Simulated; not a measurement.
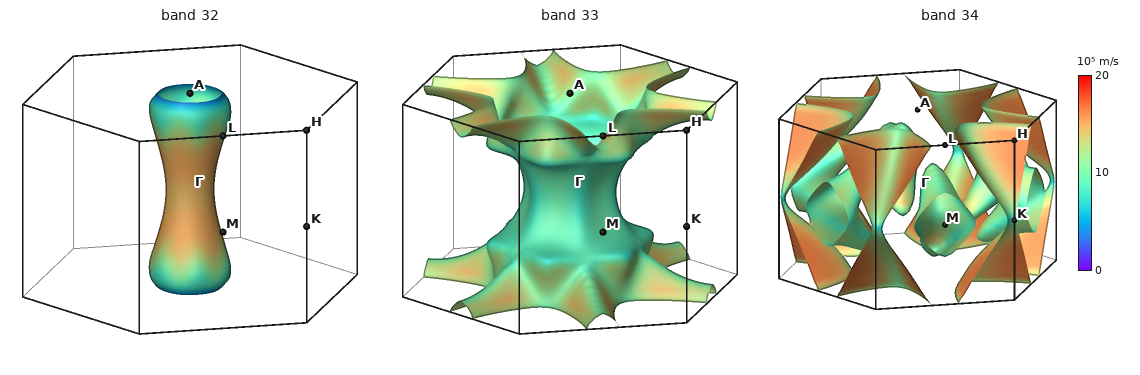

Fermi surface of SnAu in space group P6_3/mmc (the three sheets of greatest area among four bands), coloured by the Fermi speed.

The calculation used DFT PBE, scalar-relativistic, plane waves, PAW; levels and slopes on a dense k mesh at the converged density. No spin polarisation. The levels come from a k mesh of 30×30×20 points. Cell and positions as given, without relaxation (residual pressure 7 GPa).

### How fast are the electrons on each sheet?

Band 32: 6.0 to 15 × 10⁵ m/s over most of the sheet, 11 × 10⁵ m/s on average over states. Band 33: 8.1 to 14 × 10⁵ m/s over most of the sheet, 10 × 10⁵ m/s on average over states. Band 34: 8.9 to 16 × 10⁵ m/s over most of the sheet, 12 × 10⁵ m/s on average over states.

### Which of these bands adds most to the density of states at the Fermi level?

Band 34, with 0.70 of 1.3 states/eV per cell.

Spin-orbit coupling is left out; with Sn and Au it can split, shift or remove sheets.

Run time: the run behind this (4 atoms in its input) needed 3 min (wall time) on one thread of Arm Neoverse V1, with a peak memory of 1.6 GiB. Command: `dft run input.yaml --threads 1 --pin off --max-ram 3072MiB --backend cpu --events-out ev --progress --plain --runs-dir out`. The host was shared, and the program was a development build.
